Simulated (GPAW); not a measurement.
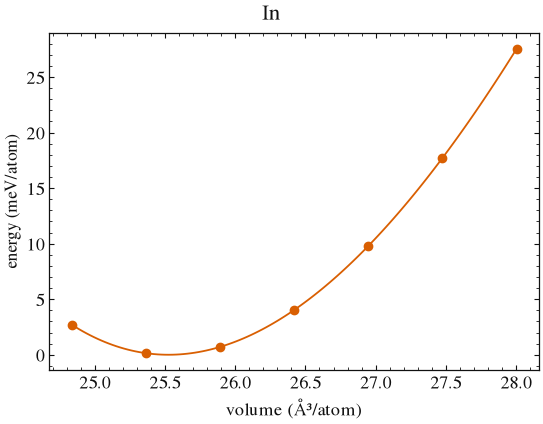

The plot gives the computed energy against volume for In, space group R-3m (No. 166).

Starting cell:
```yaml
crystal:
  lattice:
    - [1.66964, 0.96397, 8.20746]
    - [-1.66964, 0.96397, 8.20746]
    - [0.00000, -1.92793, 8.20746]
  atoms:
    - { symbol: In, position: [0.22199, 0.22199, 0.22199] }
    - { symbol: In, position: [0.77801, 0.77801, 0.77801] }
    - { symbol: In, position: [0.00000, 0.00000, 0.00000] }
```

Method: PAW DFT in plane waves, on a grid or in atomic orbitals, no spin polarisation; energies at scaled volumes of the given cell, shape and fractions fixed, counted from the fit's minimum, third-order Birch-Murnaghan fit (GPAW 26.7.0). Level: PBEsol.

k mesh 9×9×9; occupations Fermi–Dirac; smearing width 0.05 eV; potentials PAW data sets made by gpaw setup for the functional; wave cutoff 600 eV; program settings basis pw.

From this curve and the settings, what does the calculation give for the pressure at the same points?

The pressure falls from 1.22 GPa at volume 24.83 Å³/atom to −3.31 GPa at 28.00 Å³/atom, and changes sign near 25.49 Å³/atom.

| volume (Å³/atom) | pressure (GPa) |
| --- | --- |
| 24.83 | 1.22 |
| 25.36 | 0.22 |
| 25.89 | −0.67 |
| 26.42 | −1.46 |
| 26.95 | −2.16 |
| 27.48 | −2.77 |
| 28.00 | −3.31 |

Caveats: the atomic fractions, and in a volume scan the shape, are frozen while scaling, which makes layered, chain and framework solids too stiff.

Timing: the PBEsol equation of state behind this (3 atoms in its input) took 17 min (wall time) on 4 MPI ranks of Arm Neoverse V1. The host was shared with other jobs, which can slow a run.
